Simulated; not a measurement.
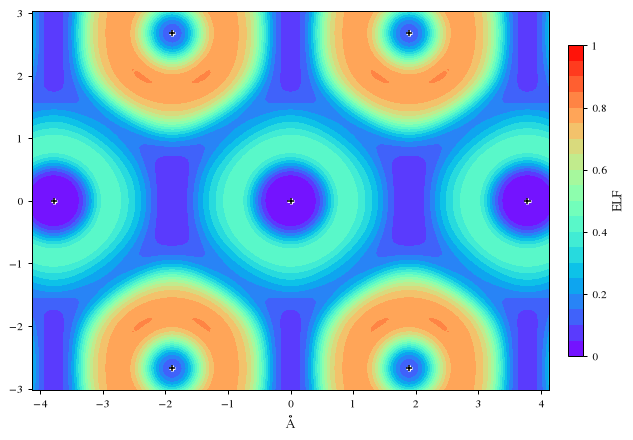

The ELF on a plane through atoms (crosses mark nuclei in the plane).

All numbers below come from Kohn-Sham DFT of a periodic cell, PBE, built-in PAW.

Candidates:
A. PbSe, a = 3.78 Å, b = 3.78 Å, c = 3.78 Å, α = 90.00°, β = 90.00°, γ = 90.00°. Space group Pm-3m; a structure from a database of computed crystals, not necessarily the ambient phase.
B. In2Au, a = 6.50 Å, b = 6.50 Å, c = 6.50 Å, α = 90.00°, β = 90.00°, γ = 90.00°. Space group Fm-3m; computed pressure about 6 GPa in this cell.

**Which system is this?**

Candidate A: PbSe on the (110) plane of the conventional cell, which holds Pb and Se. Pb–Se (3.28 Å): the ELF is about 0.20 at the midpoint.

Of two timed runs behind this (inputs of 2 to 3 atoms), the shorter needed 2.1 s of wall time and the longer 2.4 s, on 2 threads of Arm Neoverse V1. The hosts were shared, so the times are rough. The program was a development build.
